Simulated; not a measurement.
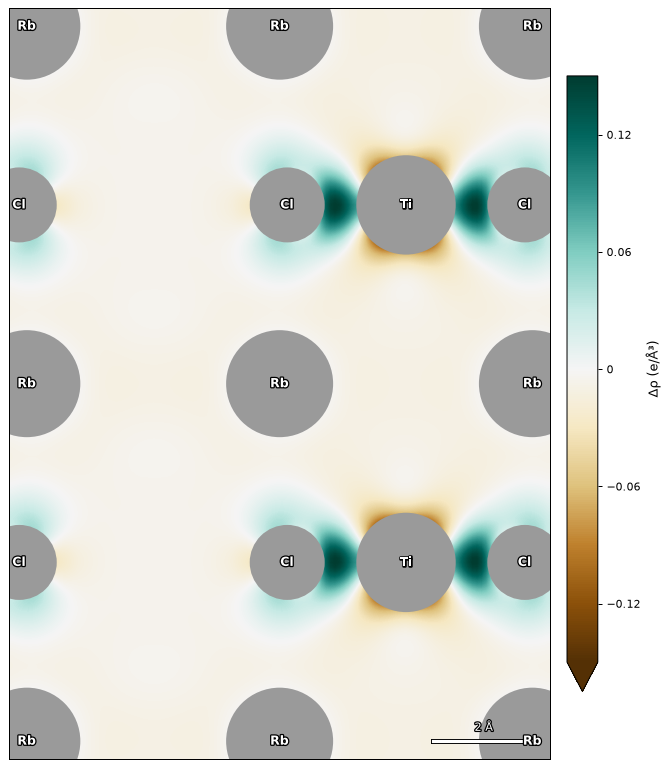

Rb₂TiCl₆. Bonding charge density, ρ(crystal) − Σ ρ(neutral atoms): a map on the (011) plane of the conventional cell, with grey discs over the atomic cores. Cores are masked to 1.0 Å (Rb), 1.0 Å (Ti) and 0.7 Å (Cl).

Space group Fm-3m; the calculation finds a residual pressure of about 2 GPa at this fixed cell.

Level of theory: DFT PBE, scalar-relativistic, plane waves, PAW.

Core electrons are frozen (PAW), so the fields are smoothed inside the atomic spheres.

```
Rb Ti Cl
1.0
     9.92200    0.00000    0.00000
     0.00000    9.92200    0.00000
     0.00000    0.00000    9.92200
Rb Ti Cl
8 4 24
Cartesian
  2.4805 2.4805 2.4805
  7.4415 7.4415 2.4805
  7.4415 2.4805 7.4415
  2.4805 7.4415 7.4415
  7.4415 2.4805 2.4805
  2.4805 7.4415 2.4805
  2.4805 2.4805 7.4415
  7.4415 7.4415 7.4415
  0.0000 0.0000 0.0000
  4.9610 4.9610 0.0000
  4.9610 0.0000 4.9610
  0.0000 4.9610 4.9610
  2.3317 0.0000 0.0000
  7.2927 4.9610 0.0000
  7.2927 0.0000 4.9610
  2.3317 4.9610 4.9610
  0.0000 2.3317 0.0000
  4.9610 7.2927 0.0000
  4.9610 2.3317 4.9610
  0.0000 7.2927 4.9610
  7.5903 0.0000 0.0000
  2.6293 4.9610 0.0000
  2.6293 0.0000 4.9610
  7.5903 4.9610 4.9610
  4.9610 2.6293 0.0000
  0.0000 7.5903 0.0000
  0.0000 2.6293 4.9610
  4.9610 7.5903 4.9610
  0.0000 0.0000 2.3317
  4.9610 4.9610 2.3317
  4.9610 0.0000 7.2927
  0.0000 4.9610 7.2927
  4.9610 0.0000 2.6293
  0.0000 4.9610 2.6293
  0.0000 0.0000 7.5903
  4.9610 4.9610 7.5903
```

Read the map: where is density gained and where lost?

Answer. Cl–Ti (2.33 Å): Δρ is +0.13 e/Å³ at the midpoint, with a peak of 0.15 e/Å³ 1.0 Å from Cl: bond charge of a polar bond. Cl–Rb (3.51 Å): Δρ is about zero at the midpoint, so little or no bond charge builds up halfway. Over the whole cell, outside the masked cores, the largest gain, 0.15 e/Å³, lies 1.0 Å from a chlorine nucleus and 1.3 Å from a titanium one, and the largest loss lies at the edge of the masked core of Ti. In all about 0.16 e an atom is rearranged against the free atoms. Bader charges: Rb +0.87, Ti +2.01 and Cl −0.63 e.

Metal or insulator at this level?

Answer. It is gapped, with a Kohn–Sham gap of 2.2 eV on the k-point mesh.

Run time: 60 s on 1 thread of Arm Neoverse V1 (shared host), peak memory 0.5 GiB.
